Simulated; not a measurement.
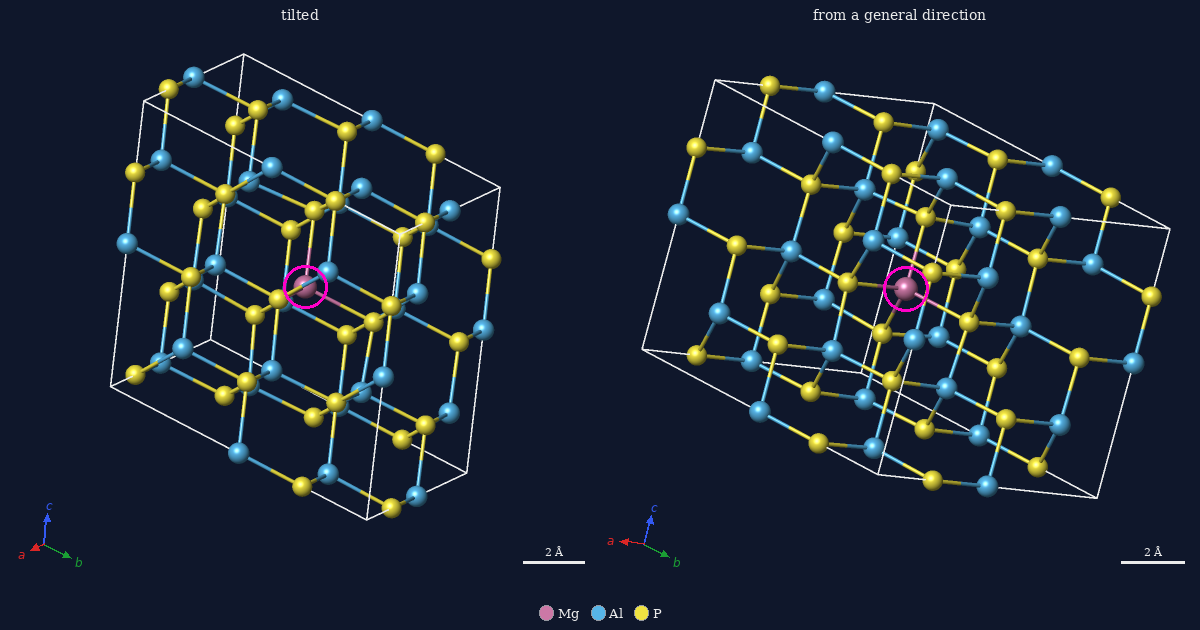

An orthographic ball-and-stick view of the structure, slightly off an axis and from a general direction. The supercell is outlined; an atom on or near a face, edge or corner is repeated at each equivalent position. The host is AlP, in a cell of 32 sites, and the cell carries a charge of +1. A ring marks the defect's site.

### What imperfection does the supercell contain?

Magnesium on an aluminium site (a substitutional impurity). It is bonded to four P in a tetrahedral arrangement at about 2.5 Å.

The atoms were relaxed in the host's cell with the program, DFT PBE, scalar-relativistic, plane waves, PAW.

The PBE relaxation behind this took 21 s of wall time on 4 threads of Intel Xeon Platinum 8488C (Sapphire Rapids). Shared machine; development build.
